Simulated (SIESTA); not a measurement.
## A series of single points on SiC

System: SiC (12 atoms in the cell).
Method: Kohn-Sham DFT of a periodic cell, PBE, PseudoDojo 0.4 standard NC, numerical atomic orbitals, no spin polarisation (SIESTA 5.4.2).

The 5 runs differ only in the geometry, by an even scaling of the cell at fixed fractional positions. The structure derives from an entry of the Crystallography Open Database.

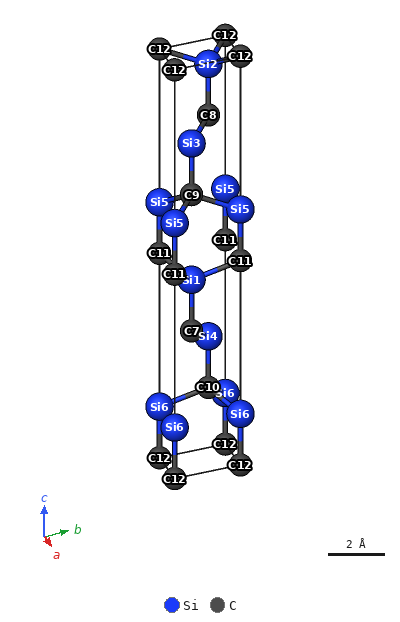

Figure 1. The structure of run 3 (ball-and-stick view of the cell of the calculation, seen slightly off an axis; atoms are numbered from 1 in the order of the input).

## Input of run 3
```
SystemName                      SiC
SystemLabel                     SiC
NumberOfSpecies                 2
NumberOfAtoms                   12
%block ChemicalSpeciesLabel
  1  14 Si
  2   6 C
%endblock ChemicalSpeciesLabel

LatticeConstant                 1.0 Ang
%block LatticeVectors
     3.0742275620     0.0000000000     0.0000000000
    -1.5371137810     2.6623591657     0.0000000000
     0.0000000000     0.0000000000    15.0681848517
%endblock LatticeVectors
AtomicCoordinatesFormat         Fractional
%block AtomicCoordinatesAndAtomicSpecies
     0.6666666667     0.3333333333     0.4583000000  1  Si
     0.3333333333     0.6666666667     0.9583000000  1  Si
     0.6666666667     0.3333333333     0.7917000000  1  Si
     0.3333333333     0.6666666667     0.2917000000  1  Si
     0.0000000000     0.0000000000     0.6250000000  1  Si
     0.0000000000     0.0000000000     0.1250000000  1  Si
     0.6666666667     0.3333333333     0.3333000000  2  C
     0.3333333333     0.6666666667     0.8333000000  2  C
     0.6666666667     0.3333333333     0.6667000000  2  C
     0.3333333333     0.6666666667     0.1667000000  2  C
     0.0000000000     0.0000000000     0.5000000000  2  C
     0.0000000000     0.0000000000     0.0000000000  2  C
%endblock AtomicCoordinatesAndAtomicSpecies

%block kgrid.MonkhorstPack
   10   0   0  0.0
    0  10   0  0.0
    0   0   2  0.0
%endblock kgrid.MonkhorstPack
XC.Functional                   GGA
XC.Authors                      PBE
PAO.BasisSize                   TZP
PAO.EnergyShift                 0.002 Ry
Mesh.Cutoff                     500 Ry
OccupationFunction              FD
ElectronicTemperature           0.05 eV
MaxSCFIterations                120
SCF.MustConverge                false
SCF.Mixer.Method                Pulay
SCF.Mixer.Weight                0.25
SCF.Mixer.History               8
SCF.DM.Tolerance                5.0e-05
SCF.H.Tolerance                 1.0e-03 eV
WriteForces                     true
Charge.Mulliken                 end
```

Command:
```bash
siesta SiC.fdf > SiC.out 2>&1
```

Run 2 differs from it as follows:
```diff
-     3.0742275620     0.0000000000     0.0000000000
-    -1.5371137810     2.6623591657     0.0000000000
-     0.0000000000     0.0000000000    15.0681848517
+     3.0531705480     0.0000000000     0.0000000000
+    -1.5265852740     2.6441232567     0.0000000000
+     0.0000000000     0.0000000000    14.9649748670
```

## Results, with one run withheld

```csv
run,volume per atom (Å³),"free energy per atom, from the lowest run given (meV)",pressure (GPa),gap on the mesh (eV)
1,9.858,41.39,18.10,2.00
2,10.068,?,?,?
3,10.277,8.32,7.61,2.02
4,10.487,1.30,3.15,2.02
5,10.697,0.00,−1.10,2.03
```

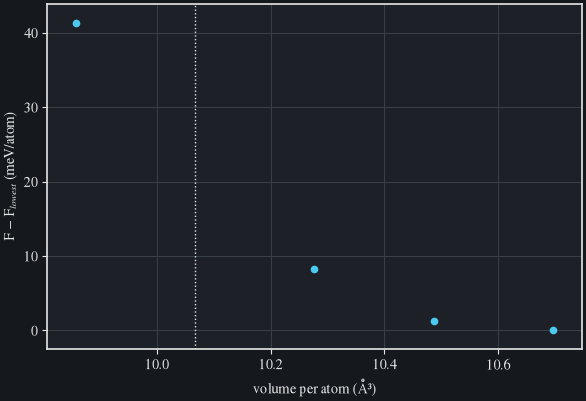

Figure 2. Free energy per atom of the runs given; the dotted line marks run 2.

Fit the runs given and predict run 2.

A quadratic polynomial in V^(−2/3) (the Birch–Murnaghan form), fitted to the 4 runs given, misses them by at most 0.03 meV per atom. With x = V^(−2/3) − 0.21094 Å⁻², it reads F = 6.305 + 3024.5 x + 3.53e+05 x² (meV per atom). At run 2 it gives 21.39 meV per atom, and the run itself gives 21.41. The slope of the fit gives a pressure −dF/dV of 12.56 GPa there, and the run prints 12.54 GPa. The fit has its minimum at 10.645 Å³ per atom, where V d²F/dV² gives 202 GPa. Cell shape and fractional positions are held, so this is the stiffness under even scaling; the relaxed bulk modulus wasn't computed.

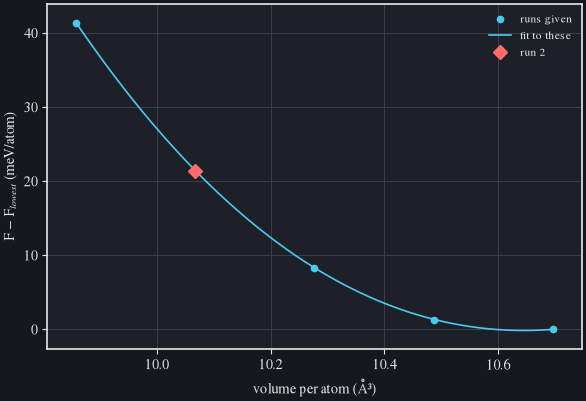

Figure 3. The fit and the withheld run.

## Some lines of the output (run 2)
```
[...]
outcell: Cell volume (Ang**3)        :    120.8116
stepf: Fermi-Dirac step function
siesta: Etot    =     -1662.017859
siesta: FreeEng =     -1662.017859
        iscf     Eharris(eV)        E_KS(eV)     FreeEng(eV)     dDmax    Ef(eV) dHmax(eV)
siesta: E_KS(eV) =            -1675.0484
siesta: E_KS - E_eggbox =     -1675.0484
siesta: Etot    =     -1675.048423
siesta: FreeEng =     -1675.048423
siesta:         Fermi =      -6.559271
siesta: Cell volume =        120.811632 Ang**3
    Orbital volume contribution        =          14.386716 eV
```

Notes: With a small basis of atomic orbitals these values can differ much from converged plane-wave results.

Time and hardware: 5 timed runs behind this (PBE single point; inputs of 12 atoms) took 6.1 to 6.9 min of wall time each (median 6.7 min), on one thread of Arm Neoverse V2. The hosts were shared with other jobs, which can slow a run.
